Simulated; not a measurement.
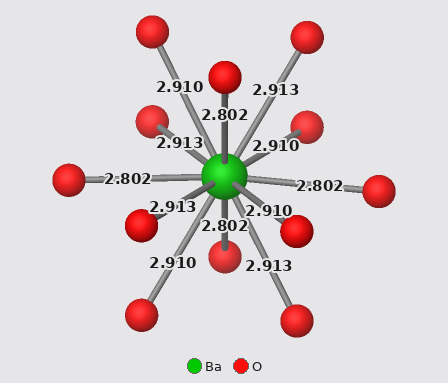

The surroundings of site Ba1 (at 0.000, 0.500, 0.250) in Ba2CuTeO6, with bond lengths in Å.

Origin of the cell: coordinates from a relaxation with the program, DFT, PAW plane waves, pbesol.

```
Cu O Te Ba
1.0
     5.58851    0.00000    0.00000
     0.00000    5.58851    0.00000
     0.00000    0.00000    8.55470
Cu O Te Ba
2 12 2 4
Cartesian
  0.0000 0.0000 0.0000
  2.7943 2.7943 4.2773
  1.3982 1.4007 0.0000
  1.4007 4.1903 0.0000
  4.1903 4.1878 0.0000
  4.1878 1.3982 0.0000
  2.7943 2.7943 1.9309
  0.0000 0.0000 2.3464
  4.1924 4.1950 4.2773
  4.1950 1.3961 4.2773
  1.3961 1.3935 4.2773
  1.3935 4.1924 4.2773
  0.0000 0.0000 6.2083
  2.7943 2.7943 6.6238
  2.7943 2.7943 0.0000
  0.0000 0.0000 4.2773
  0.0000 2.7943 2.1387
  2.7943 0.0000 2.1387
  2.7943 0.0000 6.4160
  0.0000 2.7943 6.4160
```

Bond valence s = exp((R0 − d)/b), R0 fitted to published crystal structures with b = 0.37 Å; R0 in Å: Ba2+–O 2.279.

### Calculate the bond-valence sum of Ba1 from the bonds drawn.

4 × 0.243 + 4 × 0.182 + 4 × 0.180 = 2.42 v.u., against a formal valence of 2: overbonded (bonds short for this ion) by 0.42.

Further R0 (Å): Cu2+–O 1.664; Te6+–O 1.924.

### And over the whole structure?

| site | x, y, z | formal valence | bond-valence sum | difference |
| --- | --- | --- | --- | --- |
| Cu1 | 0.000, 0.000, 0.000 | +2 | 2.03 | 0.03 |
| O1 | 0.250, 0.251, 0.000 | −2 | 2.04 | 0.04 |
| Te1 | 0.500, 0.500, 0.000 | +6 | 5.49 | -0.51 |
| O2 | 0.500, 0.500, 0.226 | −2 | 2.12 | 0.12 |
| Ba1 | 0.000, 0.500, 0.250 | +2 | 2.44 | 0.44 |

These sums include all anions within 5 Å. The global instability index (root mean square of the differences over all atoms) is 0.26 v.u.: above 0.2, which by the usual rule of thumb marks a strained structure, or a parameter that doesn't suit the bond.

The run behind this (10 atoms in its input) took 52 s (wall time) on 2 threads of Arm Neoverse V1. Launch command: `dft run input.yaml --threads 2 --pin off --max-ram 3584MiB --backend cpu --events-out ev --progress --plain --runs-dir out`. The host was shared with other jobs. The program was a development build.
